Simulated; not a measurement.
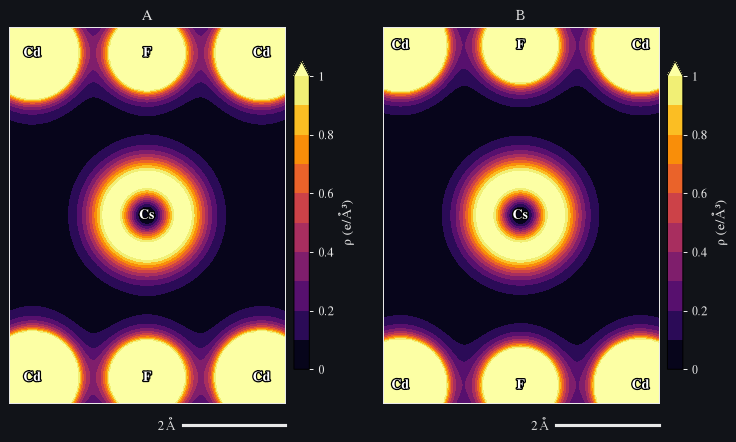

CsCdF3. The valence charge density (pseudo) of two cells that differ in size, on the (101̄) plane of each (indices in the axes of the calculation cell), at one length scale and on one colour scale; one has 18.1 and the other 20.8 Å³ an atom.

Theory: DFT PBE, scalar-relativistic, plane waves, PAW.

Core electrons are frozen (PAW), and the valence fields are smoothed inside the atomic spheres.

Question: Which is the denser cell? Describe the effect of the change.

Answer: Panel A is the smaller cell, by 13 % in volume. From the larger cell to the smaller, the shortest Cs–F contact goes from 3.32 to 3.17 Å, and the density at its midpoint from 0.07 to 0.1 e/Å³; Cd–F goes from 2.35 to 2.24 Å, and the density at its midpoint from 0.31 to 0.4 e/Å³; the pressure goes from −4.0 to 2.6 GPa; the Kohn–Sham gap goes from 3.1 eV to 3.4 eV.

Run times: of two timed runs behind this (PBE single point; inputs of 5 atoms), the shorter took 4.3 s of wall time and the longer 4.5 s, on one thread of Intel Xeon Platinum 8488C (Sapphire Rapids). The hosts were shared, so the times are rough. The program was a development build.
